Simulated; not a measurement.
Run report: SnPbTeSe, single-point calculation

The run: single-point calculation of SnPbTeSe (R3m, 4 atoms in the cell). Method and program: DFT PBEsol, scalar-relativistic, plane waves, PAW, no spin polarisation.

The structure derives from a Materials Project entry. It belongs to a series of runs on one base structure; here: bands on a fine mesh, Fermi surface. Figures and captions count atoms from 1; the log counts them from 0 in places.

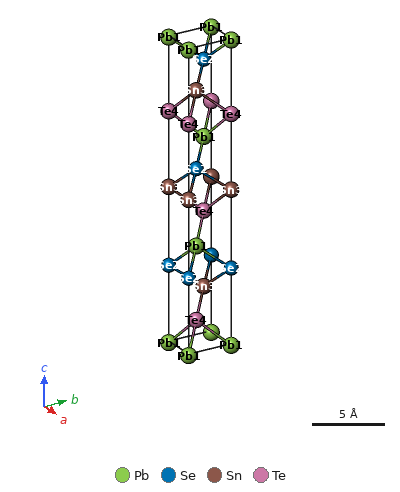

**Figure 1.** The structure as given in the input (ball-and-stick view of the cell 3 times as large as that of the calculation, set on its symmetry axes, seen slightly off an axis; atoms are numbered from 1 in the order of the input). Near neighbours in the crystal (not all of them lie inside the picture): Pb has 3 Se at 3.12 Å and 3 Te at 3.26 Å; Se has 3 Pb at 3.12 Å and 3 Sn at 3.08 Å; Sn has 3 Se at 3.08 Å and 3 Te at 3.19 Å; Te has 3 Pb at 3.26 Å and 3 Sn at 3.19 Å.

## Input file
```yaml
crystal:
  lattice:
    - [2.2369309087, 1.2914926623, 7.3073083678]
    - [-2.2369309087, 1.2914926623, 7.3073083678]
    - [0.0, -2.5829853246, 7.3073083678]
  atoms:
    - { symbol: Pb, position: [0.005256, 0.005256, 0.005256] }
    - { symbol: Se, position: [0.751976, 0.751976, 0.751976] }
    - { symbol: Sn, position: [0.495274, 0.495274, 0.495274] }
    - { symbol: Te, position: [0.247494, 0.247494, 0.247494] }
basis:
  ecutwfc: 420
  ecutrho_ratio: 4
kpoints:
  mp_grid: { grid: [10, 10, 10] }
hamiltonian:
  xc: pbesol
scf:
  occupations: { method: gaussian, width: 0.05 }
output:
  forces: true
  stress: true
  eigenvalues: true
  eigenstates:
    nscf_kmesh: { grid: [12, 12, 12] }
    de_dk: true
    e_range: [-2.5, 2.672904390395]
  write_density: true
  write_potential: true
  elf: true
  volumetric_format: npy
```

Launched with:
```bash
dft run input.yaml --threads 4 --pin off --max-ram 9216MiB --backend cpu --events-out ev --progress --plain --runs-dir out
```

## Log
```
basis.fft_grid_basis auto: the FFT boxes are laid along the combinations [[1, -1, 0], [0, 1, 0], [0, -1, 1]] of the cell's own vectors, 4.474, 7.750 and 4.474 Å long. The dense box has 30×54×30 points. Along the cell's own vectors, as sized, it would have 54×54×54, 3.24 times as many. Of the 6 symmetry operations that the crystal satisfies within crystal.symmetry.tolerance (time reversal apart; of a slab, those that keep its plane) the dense box along the cell's own vectors carries 6, and the one as laid loses 4 of those. basis.fft_grid_basis: typed keeps the cell's own vectors: state it where this run's energies or levels are differenced outside the engine with another run's, or held beside a run that keeps those vectors. Those combinations have planes normal to reciprocal vector 3, as the cell's own vectors have. Each planar average written beside output.write_density, output.write_potential has a row for each plane of the box: 30. The volumetric files lie along those combinations, not along the cell's own vectors: a cube or XSF file states them, and fields.json those of NumPy files.
Engine: dft, x86_64-unknown-linux-gnu
Pseudopotentials: kind: paw
Pseudopotential: Pb, paw, valence charge 14, recommended cutoff 420 eV (normal), Pb.paw
Pseudopotential: Se, paw, valence charge 16, recommended cutoff 420 eV (normal), Se.paw
Pseudopotential: Sn, paw, valence charge 14, recommended cutoff 420 eV (normal), Sn.paw
Pseudopotential: Te, paw, valence charge 16, recommended cutoff 420 eV (normal), Te.paw
Functional definition: PBEsol
  exchange = pbesol_x
  correlation = pbesol_c
Crystal: 4 atoms, lattice volume = 126.664 Å³
Basis set: ecut = 420 eV, 2467 PW (Γ), FFT grids on a1−a2, a2, −a2+a3, exchange–correlation on 60×108×60 points (8 copies of the dense FFT grid, shifted against one another)
Bands: 36, of which v1, the nominal top of the filled ones, is band 30 counted from 1 (29 counted from 0)
Symmetry: 6 space group operations
Space group: R3m (ITA 160), of the structure as read, at distance tolerance 5.0e-5 Å
k-points: 116 of 1000 (time reversal used)
Non-local potential: Pb, projectors of the file, l = 0: 2, l = 1: 2, l = 2: 2, l = 3: 2
Non-local potential: Se, projectors of the file, l = 0: 2, l = 1: 2, l = 2: 3, l = 3: 1
Non-local potential: Sn, projectors of the file, l = 0: 2, l = 1: 2, l = 2: 2, l = 3: 2
Non-local potential: Te, projectors of the file, l = 0: 2, l = 1: 2, l = 2: 2, l = 3: 2
PAW form: soft (Blöchl's): semilocal exchange-correlation on the pseudo side does not see the compensation charge
PAW frozen core: Pb, regenerated for the run's functional, and the local potential with it (the file was generated under x = pbe(κ = 0.804, μ = 0.2195149727645171), c = pbe(β = 0.06672455060314922))
PAW frozen core: Se, regenerated for the run's functional, and the local potential with it (the file was generated under x = pbe(κ = 0.804, μ = 0.2195149727645171), c = pbe(β = 0.06672455060314922))
PAW frozen core: Sn, regenerated for the run's functional, and the local potential with it (the file was generated under x = pbe(κ = 0.804, μ = 0.2195149727645171), c = pbe(β = 0.06672455060314922))
PAW frozen core: Te, regenerated for the run's functional, and the local potential with it (the file was generated under x = pbe(κ = 0.804, μ = 0.2195149727645171), c = pbe(β = 0.06672455060314922))
PAW one-centre angular grid: Pb, 590 points (default); XC on 64 Gauss nodes
PAW one-centre angular grid: Se, 590 points (default); XC on 64 Gauss nodes
PAW one-centre angular grid: Sn, 590 points (default); XC on 64 Gauss nodes
PAW one-centre angular grid: Te, 590 points (default); XC on 64 Gauss nodes
Initial density: superposition of atomic densities (neutral atoms: chi_scale 0, normalization atom), corrected by the library's trained network
Initial wavefunctions: pseudopotential atomic-orbital guess
Functional: x = pbesol(κ = 0.804, μ = 0.12345679012345678), c = pbesol(β = 0.046)
SCF iter   1: F=—  HF=-30031.952171 eV  |F-HF|=—  |Δ(HF+E_count)|=         —  Δρ=2.25e-3  dr2=1.26e-2  ethr=1.77e-3  ⟨swp⟩=8.5  Hψ=18472  notcnv=0
preconditioner: auto → Resta (q_TF=auto, 2.409 Å⁻¹)  ε∞=3.3  [insulator: Δε(μ)=0.150 eV  Ē_g=12.026 eV  σ=0.050 eV  W_gap=0.97  n_scr=28 (ndim 8)  ℏωp=18.1 eV  f_vac=0.019  D(μ)=0.02/eV (n_scr^D=0)  ε∞_Penn≈3.3]
SCF iter   2: F=—  HF=-30031.945544 eV  |F-HF|=—  |Δ(HF+E_count)|=   6.63e-3  Δρ=1.03e-3  dr2=1.54e-3  ethr=2.10e-5  ⟨swp⟩=2.2  Hψ=7005  notcnv=0  defer=27
SCF iter   3: F=—  HF=-30031.945188 eV  |F-HF|=—  |Δ(HF+E_count)|=   3.56e-4  Δρ=2.82e-4  dr2=1.13e-4  ethr=2.56e-6  ⟨swp⟩=2.0  Hψ=6334  notcnv=0  defer=27
SCF iter   4: F=—  HF=-30031.945206 eV  |F-HF|=—  |Δ(HF+E_count)|=   1.87e-5  Δρ=1.29e-4  dr2=2.44e-5  ethr=1.88e-7  ⟨swp⟩=2.3  Hψ=6209  notcnv=0  defer=27
SCF iter   5: F=—  HF=-30031.945215 eV  |F-HF|=—  |Δ(HF+E_count)|=   9.03e-6  Δρ=2.29e-5  dr2=1.30e-6  ethr=4.06e-8  ⟨swp⟩=2.0  Hψ=4803  notcnv=0  defer=27
SCF iter   6: F=—  HF=-30031.945214 eV  |F-HF|=—  |Δ(HF+E_count)|=   8.53e-7  Δρ=1.04e-5  dr2=3.49e-7  ethr=2.16e-9  ⟨swp⟩=2.0  Hψ=7494  notcnv=0  defer=27
SCF iter   7: F=—  HF=-30031.945214 eV  |F-HF|=—  |Δ(HF+E_count)|=   6.48e-9  Δρ=3.74e-6  dr2=2.49e-8  ethr=5.82e-10  ⟨swp⟩=2.0  Hψ=7494  notcnv=0  defer=27
SCF iter   8: F=—  HF=-30031.945214 eV  |F-HF|=—  |Δ(HF+E_count)|=   1.48e-8  Δρ=1.34e-6  dr2=3.83e-9  ethr=4.14e-11  ⟨swp⟩=2.0  Hψ=6335  notcnv=0  defer=27
SCF iter   9: F=—  HF=-30031.945214 eV  |F-HF|=—  |Δ(HF+E_count)|=   2.25e-9  Δρ=4.28e-7  dr2=2.82e-10  ethr=6.39e-12  ⟨swp⟩=2.0  Hψ=4962  notcnv=0  defer=27
SCF iter  10: F=-30031.945214 eV  HF=-30031.945214 eV  |F-HF|=3.64e-12  |Δ(HF+E_count)|=  2.29e-10  Δρ=9.08e-8  dr2=8.69e-12  ethr=1.00e-12  ⟨swp⟩=10.7  Hψ=25204  notcnv=0
SCF 1 converged in 10 iterations: F = -30031.945214 eV  dr2 = 8.69e-12
  greatest PAW one-centre occupation: 1.000 electrons in one spin orbital (limit 2), on the Se atom at site 1 (counted from 0), in its partial waves of l = 2
```

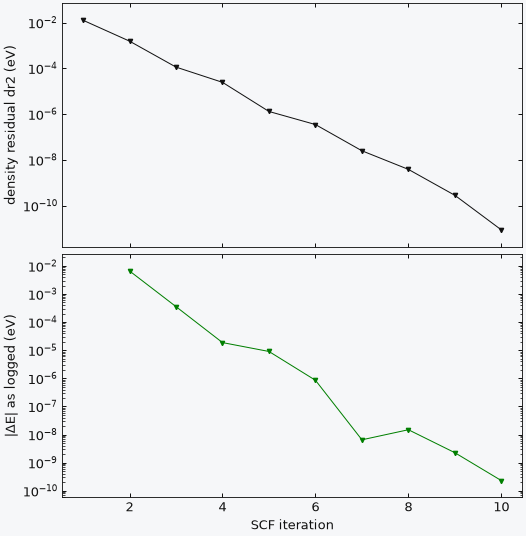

**Figure 2.** Convergence of the self-consistent field: density residual dr2 and size of the energy change against the SCF iteration. The residual falls at every step.

```
NSCF: frozen V_eff on 189 k-points
SCF converged after 10 iterations
Free energy (F): -30031.945214 eV
Harris-Foulkes:  -30031.945214 eV  (|F-HF|=3.64e-12)
Internal energy: -30031.945205 eV  (E = F + TS)
E sigma→0 (E₀):  -30031.945210 eV
Entropy (-TS):   -0.000010 eV (-0.002 meV/atom)
Fermi energy:    8.415269 eV
--- Per-component energies (eV) ---
  E_band       = -828.248734
  E_kinetic    = 769.626379
  E_local      = -5885.825053  (includes V_loc(G=0)·N_el)
  E_nonlocal   = -579.512855
  E_hartree    = 3071.296507
  E_xc         = -824.840068
  E_vxc        = -431.171489  (∫ρ·V_xc dr)
  E_paw        = -20768.080190  (= ΣΔE_a)
  E_vpaw       = -843.958024  (= ΣTr[D̂ρ^β])
  E_aug_tail   = -0.000735  (compensation charges beyond the density's cutoff)
  E_ewald      = -5816.339411
  E_core_change = 1.730222  (= ΣΔE_core)
  E_smearing   = -0.000010  (= −TS)
  E_closure    = 0.000000  (closes the sum)
  Σ components = -30031.945214   (vs F -30031.945214, Δ=0.00e0)
--- Forces (eV/Å), atoms counted from 1 ---
  atom   1  Pb     0.00000000     0.00000000     0.07559041
  atom   2  Se     0.00000000     0.00000000     0.03229762
  atom   3  Sn     0.00000000    -0.00000000    -0.06256301
  atom   4  Te     0.00000000    -0.00000000    -0.04532560
  max |Σ_I F_I| component: 5.78e-7 eV/Å
--- Stress (GPa, compression-positive) ---
       -2.745274       0.000000      -0.000000
        0.000000      -2.745274      -0.000000
       -0.000000      -0.000000      -2.724857
  P = ⅓ Tr σ = -2.7385 GPa (-27.385 kbar)
--- Band table (eV; the first three rows and the last of 116) ---
  k-point 0: bands = ["-39.1302", "-39.1302", "-39.1198", "-39.1198", "-39.1152", "-28.1005", "-28.1004", "-28.1004", "-28.0877", "-28.0877", "-13.1543", "-13.1543", "-13.1522", "-13.1482", "-13.1482", "-8.6360", "-8.6360", "-8.6218", "-8.6138", "-8.6138", "-4.7931", "-3.0744", "-0.0715", "2.7902", "6.3452", "6.3452", "6.5570", "7.1306", "7.1306", "8.3272", "8.5645", "9.4403", "9.4403", "12.2286", "12.2286", "12.2391"]
  k-point 1: bands = ["-39.1302", "-39.1302", "-39.1198", "-39.1198", "-39.1152", "-28.1005", "-28.1004", "-28.1004", "-28.0877", "-28.0876", "-13.1550", "-13.1539", "-13.1518", "-13.1484", "-13.1479", "-8.6389", "-8.6341", "-8.6204", "-8.6151", "-8.6135", "-4.7390", "-3.0274", "-0.0094", "2.5637", "6.0757", "6.2514", "6.5176", "6.8897", "6.9697", "7.7103", "9.1405", "9.7036", "10.5380", "11.3432", "12.0758", "12.0993"]
  k-point 2: bands = ["-39.1302", "-39.1302", "-39.1198", "-39.1198", "-39.1152", "-28.1005", "-28.1004", "-28.1004", "-28.0877", "-28.0874", "-13.1570", "-13.1532", "-13.1509", "-13.1485", "-13.1469", "-8.6476", "-8.6303", "-8.6196", "-8.6148", "-8.6118", "-4.5885", "-2.8949", "0.1319", "2.0935", "5.0004", "6.0242", "6.3400", "6.6496", "6.9408", "7.5857", "9.7493", "10.1841", "10.2769", "11.7738", "11.8715", "12.1258"]
  k-point 115: bands = ["-39.1302", "-39.1302", "-39.1198", "-39.1198", "-39.1152", "-28.1005", "-28.1004", "-28.1004", "-28.0877", "-28.0877", "-13.1543", "-13.1543", "-13.1522", "-13.1482", "-13.1482", "-8.6360", "-8.6360", "-8.6217", "-8.6139", "-8.6139", "-4.6930", "-3.3629", "0.6670", "2.0231", "6.3495", "6.3495", "7.0237", "7.0237", "7.1970", "7.4472", "10.0223", "10.4772", "10.4772", "10.4882", "10.6978", "10.6978"]
--- Fermi surface from the table of eigenstates not read: on its mesh, or on one of the eight of every second point, the electrons fill whole bands (an insulator's do; a metal wants a denser output.eigenstates.nscf_kmesh) ---
```

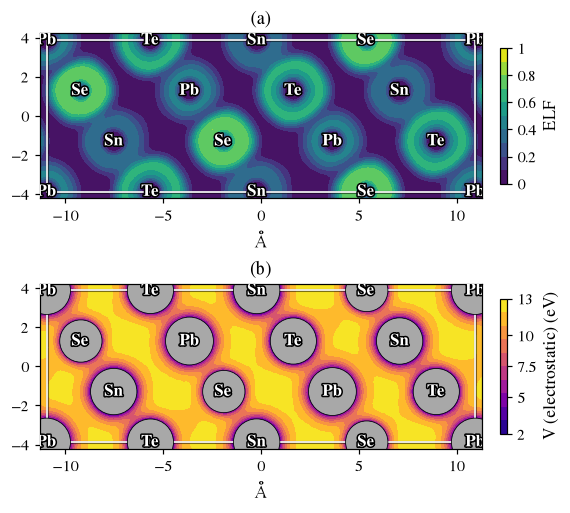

**Figure 3.** (a) electron localisation function; (b) electrostatic potential (local pseudopotential plus Hartree) felt by an electron on the (110) plane of the conventional cell. Grey discs, where drawn, cover atomic cores. The section cuts through Pb, Se, Sn and Te sites. Sn–Se (3.08 Å): the ELF peaks at about 0.80 in the valence shell of Se, 0.8 Å from its nucleus, and drops to about 0.30 between the two atoms. Pb–Se (3.12 Å): the ELF peaks at about 0.80 in the valence shell of Se, 0.9 Å from its nucleus, and drops to about 0.25 between the two atoms. Sn–Te (3.19 Å): the ELF peaks at about 0.65 in the valence shell of Te, 1.3 Å from its nucleus, and drops to about 0.30 between the two atoms. Te–Pb (3.26 Å): the ELF peaks at about 0.65 in the valence shell of Te, 1.3 Å from its nucleus, and drops to about 0.25 between the two atoms. Outside the cores the potential energy rises away from the atoms and is highest about 2.7 Å from the nearest atoms; outside the discs it spans about 10 eV, and its zero is arbitrary. Core electrons are frozen (PAW), so the fields are smoothed inside the atomic spheres.

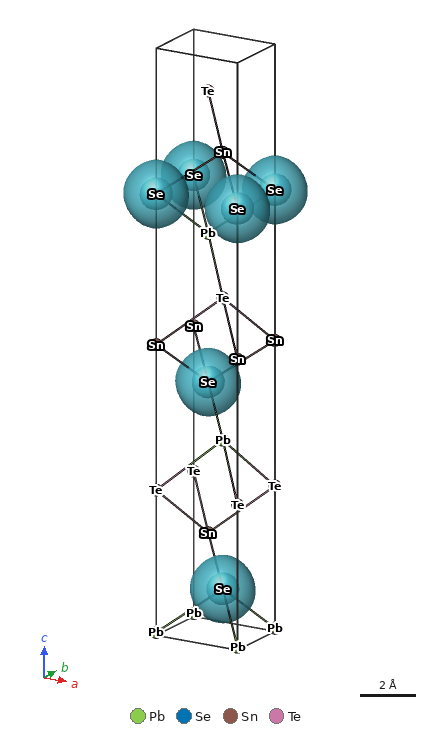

**Figure 4.** Isosurface of the electron localisation function at 0.7 (cyan), seen slightly off an axis. Only the valence region is drawn (cores and ρ < 0.01 e/Å³ removed). Sticks mark near contacts. The outline is the cell set on symmetry axes. Along the contacts the grid gives the following. Sn–Se (3.08 Å): the ELF peaks at about 0.80 in the valence shell of Se, 0.8 Å from its nucleus, and drops to about 0.30 between the two atoms. Pb–Se (3.12 Å): the ELF peaks at about 0.80 in the valence shell of Se, 0.9 Å from its nucleus, and drops to about 0.25 between the two atoms.

## Key numbers

| quantity | value |
| --- | --- |
| outcome | converged |
| space group (tolerance 0.01 Å) | R3m (160) |
| electrons treated | 60 |
| free energy | −30031.9452 eV |
| Fermi energy | 8.415 eV |
| gap on the k-point mesh | 0.17 eV |
| pressure | −2.74 GPa |
| largest force (length of the vector) | 0.076 eV/Å |
| hardware | 4 threads of Intel Xeon (Sapphire Rapids), 32 GiB of memory available, shared host |
| wall time | 23 s (CPU time 88 s) |
| peak memory | 0.98 GiB |

Spin–orbit coupling is left out, which matters for Pb.
